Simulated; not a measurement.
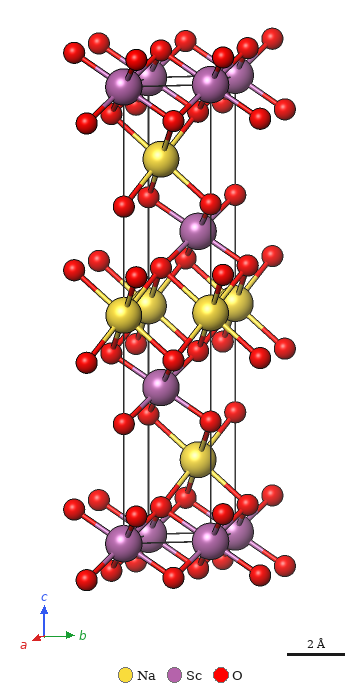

This is a symmetric starting cell of NaScO2. The picture is a ball-and-stick view of the conventional cell (3 times the calculation's cell), seen slightly off an axis. Lengths and directions refer to the drawn axes.

Computed with DFT PBEsol, scalar-relativistic, plane waves, PAW. Settings: plane-wave cutoff 420 eV; k-point mesh 9 × 9 × 9; occupations gaussian; smearing width 0.02 eV; no spin polarisation.

Change: The cell is strained by −7.5 % along c and +1.5 % across it (volume −4.6 %) and the O atoms are displaced by 0.04 Å relative to the cell: O4 0.04 Å along −c. No relaxation follows. The starting cell wasn't computed here and needn't be at equilibrium, so pressure and forces aren't due to the change alone.

Input file:
```yaml
crystal:
  lattice:
    - [1.6072206851, 0.9279292952, 5.018207249]
    - [-1.6072206851, 0.9279292952, 5.018207249]
    - [0.0, -1.8558585904, 5.018207249]
  atoms:
    - { symbol: Na, position: [0.5, 0.5, 0.5] }
    - { symbol: Sc, position: [0.0, 0.0, 0.0] }
    - { symbol: O, position: [0.264607648, 0.264607648, 0.264607648] }
    - { symbol: O, position: [0.735392352, 0.735392352, 0.735392352] }
basis:
  ecutwfc: 420
kpoints:
  mp_grid: { grid: [9, 9, 9] }
hamiltonian:
  xc: pbesol
scf:
  occupations: { method: gaussian, width: 0.02 }
output:
  forces: true
  stress: true
  eigenvalues: true
  populations: true
```

Command:
```bash
dft run input.yaml --threads 1 --pin off --max-ram 1331MiB --backend cpu --events-out ev --progress --plain --runs-dir out
```

### Predict the response.

The pressure is 1.6 GPa (not all of it need come from the change, since the unchanged cell can be under pressure at this level too). The principal stresses (compression positive) are 11.3 GPa along c and −3.3 GPa across it. The largest forces, 0.2 eV/Å, act on O3 and O4; on O3 it points along −c. The forces point straight back along the displacements (cosine −1.00). Near-neighbour distances before and after: O–Sc 2.165 → 2.125 Å, Na–O 2.397 → 2.370 Å. The space group stays R-3m (No. 166).

The changed structure in the same view:

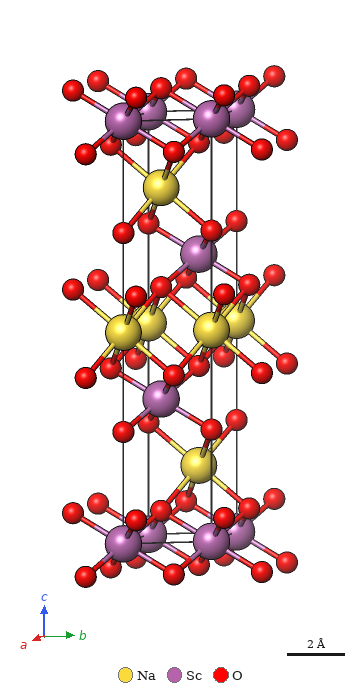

The PBEsol single point behind this (4 atoms in its input) took 5.9 s of wall time on one thread (processor not recorded). The program was a development build.
